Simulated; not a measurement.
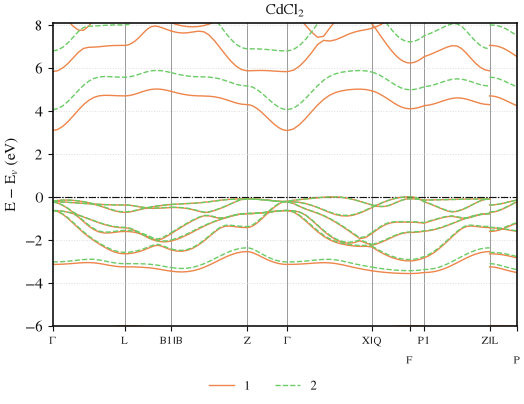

Band structures of CdCl2, space group R-3m, 3 atoms in the primitive cell (a = 3.850 Å, c = 17.460 Å (hexagonal axes)), by two methods on the same cell. Each is counted from its own valence-band top.

Q: Which curve is which? The methods: LDA, r2SCAN.

A: 1 is LDA; 2 is r2SCAN. LDA gives a gap of 3.08 eV along the path and r2SCAN gives a gap of 4.05 eV along the path.

Settings. LDA: built-in PAW, no spin polarisation, no spin-orbit coupling, 8×8×8 k mesh, 420 eV cutoff, Fermi-Dirac smearing of 0.05 eV. r2SCAN: built-in PAW, no spin polarisation, no spin-orbit coupling, 8×8×8 k mesh, 500 eV cutoff, Fermi-Dirac smearing of 0.05 eV.

In reduced coordinates of the cell that was run, L is (0.5, 0, 0), B1 is (0.5, 0.191, −0.191), B is (0.809, 0.5, 0.191), Z is (0.5, 0.5, 0.5), X is (0.345, 0, −0.345), Q is (0.655, 0.345, 0), F is (0.5, 0.5, 0), P1 is (0.655, 0.655, 0.191) and P is (0.809, 0.345, 0.345). The cell is at −0 GPa in r2SCAN and −4 GPa in LDA. The cell's inner coordinates are idealised or old. The PAW data sets were made with another functional. LDA, GGA and most meta-GGA functionals understate gaps.

Wall times with 3 atoms in the input: LDA band structure, 13 s on one thread of Intel Xeon at 2.3 GHz; r2SCAN band structure, 16 s on 2 threads of Arm Neoverse V1. Each time covers all that its run computed. The hosts were shared, and the program was a development build.
